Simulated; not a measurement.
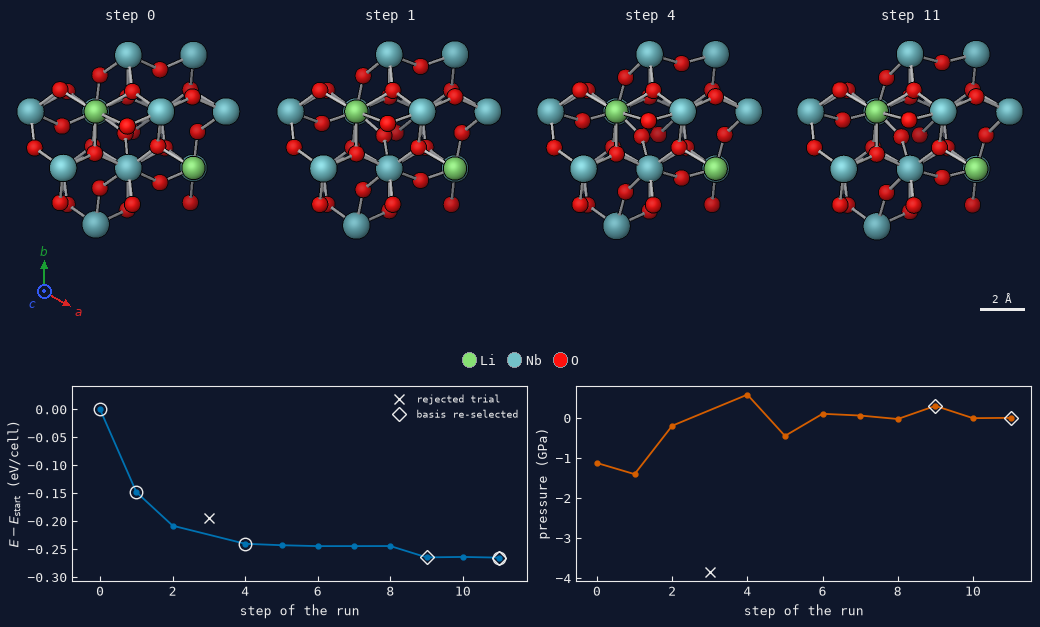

Frames of a relaxation of crystalline LiNb$_{2}$O$_{6}$ (set up in R3), marked on the history of the run. A ball-and-stick model of the atoms within 5.0 Å of the atom that moves most (axes of the conventional cell (3 times the calculation's cell)), seen along the c axis. Lengths and directions refer to the drawn axes.

Case: 1 of 2 Li taken out, relaxed.

Theory: DFT PBE+D3(BJ), scalar-relativistic, plane waves, PAW. Settings: plane-wave cutoff 420 eV; k-point mesh 6 × 6 × 6; occupations gaussian; smearing width 0.1 eV; no spin polarisation; cell and atoms relaxed; force threshold 0.025 eV/Å; at most 70 steps.

Describe the path.

Answer. After 8 accepted moves (11 points after the start) the energy has fallen by 0.265 eV per cell of the calculation. The largest force component goes from 0.57 to 0.016 eV/Å. The pressure goes from −1.12 to 0.01 GPa. The line search rejected the trial step at point 3 of the run, counted from 0. At 2 points the geometry stayed and the basis and grid were re-selected for the new cell (energy shift of 20.2 meV per cell of the calculation at most each time). The largest moves relative to the cell, 0.29 Å, are those of O atoms. Largest moves by element: O 0.29 Å, Nb 0.14 Å, Li 0.02 Å. Cell: a = b 5.132 → 5.222 Å (+1.7 %), c 13.887 → 13.959 Å (+0.5 %). Volume +4.0 %. Some distances before and after: Nb–O 2.136 → 2.068 Å, Nb–O 1.884 → 1.908 Å, Li–O 2.246 → 2.228 Å, Li–O 2.034 → 2.047 Å. Among the angles between lasting bonds that change: Nb–O–Nb 138.5° → 155.2°, O–Nb–O 88.4° → 96.3°, O–Nb–O 79.7° → 87.0°. The space group stays R3 (No. 146). Energy changes below include the shifts from bases selected anew. From step 0 to 1: O atoms move most (0.13 Å), volume +2.9 %, energy −0.148 eV per cell of the calculation. From step 1 to 4: O atoms move most (0.13 Å), volume +0.3 %, energy −92.2 meV per cell of the calculation. From step 4 to 11: O atoms move most (0.04 Å), volume +0.8 %, energy −24.8 meV per cell of the calculation.

```tsv
step	E − E(0), meV/atom	largest force component, eV/Å	pressure, GPa	volume, Å³/atom	note
0	0.00	0.5656	-1.12	11.732	
1	-16.43	0.4568	-1.40	12.077	
2	-23.09	0.4768	-0.19	12.111	
3	-21.52	0.4752	-3.85	12.439	rejected
4	-26.68	0.1791	0.59	12.115	
5	-26.97	0.1243	-0.44	12.175	
6	-27.15	0.0389	0.11	12.164	
7	-27.14	0.0308	0.07	12.170	
8	-27.13	0.0105	-0.02	12.175	
9	-29.38	0.0109	0.31	12.175	same geometry, new basis
10	-29.29	0.0162	0.00	12.207	
11	-29.43	0.0164	0.01	12.207	same geometry, new basis
```

Limits of the set-up: an odd number of electrons was run without spin polarisation, which fails if the electron would localise.

The PBE+D3(BJ) cell relaxation behind this (9 atoms in its input) took 1.7 min of wall time on 2 threads of Arm Neoverse V2, with a peak memory of 0.46 GiB. Command: `dft run input.yaml --threads 2 --pin off --max-ram 5120MiB --backend cpu --events-out ev --progress --plain --runs-dir out`. The host was shared with other jobs. The program was a development build.
